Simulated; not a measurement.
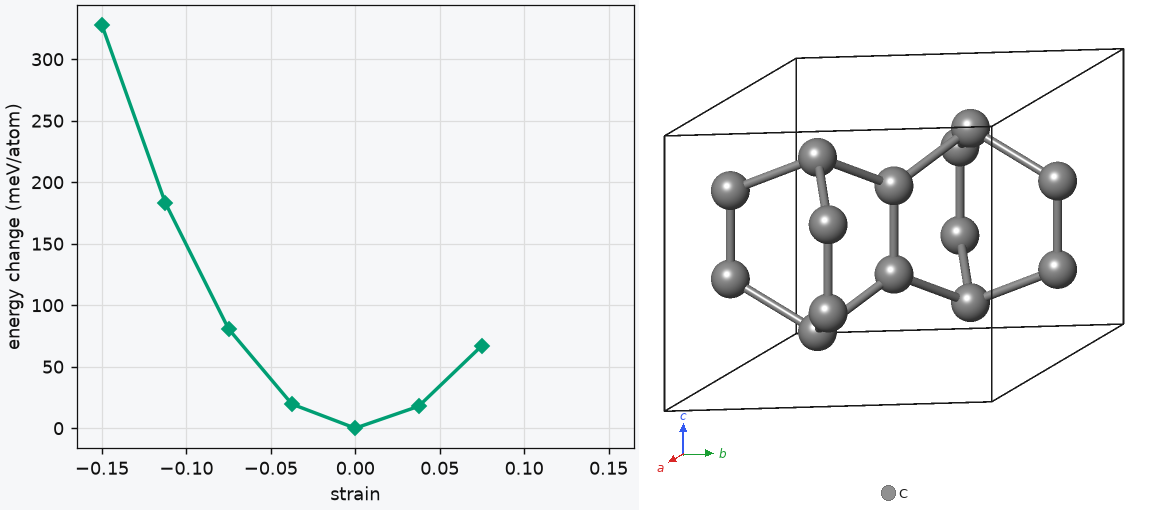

Plotted: energy change against strain for C, space group P6/mmm (No. 191). The cell is drawn beside the plot.

Structure:
```
CELL_PARAMETERS angstrom
4.77496 0.00000 0.00000
-2.38748 4.13523 0.00000
0.00000 0.00000 4.13198
ATOMIC_POSITIONS crystal
C 0.66667 0.33333 0.18346
C 0.33333 0.66667 0.18346
C 0.66667 0.33333 0.81654
C 0.33333 0.66667 0.81654
C 0.50000 0.50000 0.33953
C 0.00000 0.50000 0.33953
C 0.50000 0.00000 0.33953
C 0.50000 0.50000 0.66047
C 0.50000 0.00000 0.66047
C 0.00000 0.50000 0.66047
```

Computed with an electronic-structure code: homogeneous strain of a crystal along one Voigt pattern with engineering shear, fractional coordinates fixed, by plane-wave density functional theory with PAW datasets, free energies less that of the undisturbed cell; scalar-relativistic. Level: LDA, no spin polarisation.

wave cutoff 420 eV; k mesh 12×12×10; occupations Gaussian; smearing width 0.15 eV; k shift (0, 0, 0) (mesh steps); start relaxed; strain pattern (1, 0, 0, 0, 0, 0) (xx yy zz yz xz xy with engineering shear).

The points at strain 0.1125, 0.1312 and 0.1500 are left out of the plot. What values does the calculation give there?

| strain | energy change (meV/atom) |
| --- | --- |
| 0.1125 | 142 |
| 0.1312 | 187 |
| 0.1500 | 237 |

Run times: 10 of the runs behind this (LDA single point; inputs of 10 atoms) took 11 to 18 s of wall time each (median 16 s), on 2 threads of Arm Neoverse V2 or virtual AMD Turin (Zen 5). Launch command: `dft run input.yaml --threads 2 --pin off --max-ram 5120MiB --backend cpu --events-out ev --progress --plain --runs-dir out`. The hosts were shared, and the program was a development build.
